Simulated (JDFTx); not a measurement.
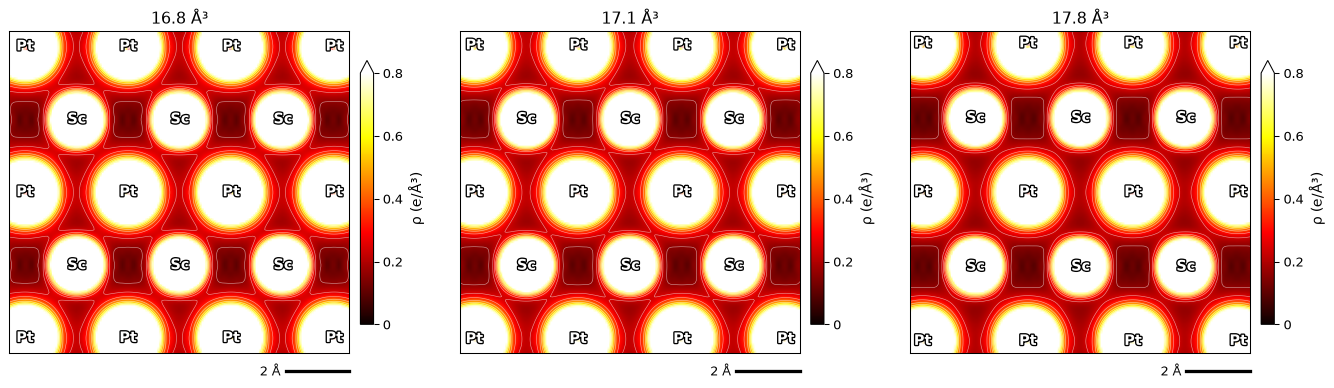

ScPt. The valence pseudo-density of cells scaled evenly to different volumes (given per atom above each panel), on the (101̄) plane of each (indices in the axes of the cell below), at one length scale and on one colour scale.

Level of theory: JDFTx 1.7.0 (patched build), Kohn-Sham DFT of a periodic cell, PBE, PseudoDojo-SR-PBE-0.5-standard.

The largest cell:

```
CELL_PARAMETERS angstrom
3.31303 0.00000 0.00000
0.00000 3.31303 0.00000
0.00000 0.00000 3.31303
ATOMIC_POSITIONS crystal
Pt 0.00000 0.00000 0.00000
Sc 0.50000 0.50000 0.50000
```

| volume (Å³/atom) | Sc–Pt contact in the plane (Å) | ρ at its midpoint (e/Å³) | pressure (GPa) | 
| --- | --- | --- | --- |
| 16.78 | 2.794 | 0.286 | 11.1 | 
| 17.13 | 2.813 | 0.278 | 7.5 | 
| 17.48 | 2.832 | ? | ? | 
| 17.83 | 2.851 | 0.262 | 1.3 | 
| 18.18 | 2.869 | 0.254 | −1.3 | 

### Estimate the missing row, and compare with the calculation.

Over the known rows ln ρ falls by 1.58 per Å of Sc–Pt distance (a least-squares line), which gives 0.270 e/Å³ at 2.832 Å; the calculation gives 0.270 e/Å³. For the pressure, a straight line in volume between the neighbouring rows gives 4.4 GPa; the calculation gives 4.3.

Cost: 5 timed runs behind this (PBE equation of state; inputs of 2 atoms) took 83 s to 2 min of wall time each (median 93 s), on one thread of Intel Xeon Platinum 8488C (Sapphire Rapids). Launch command: `jdftx -c 1 -i ScPt.in -o ScPt.out`. The hosts were shared with other jobs.
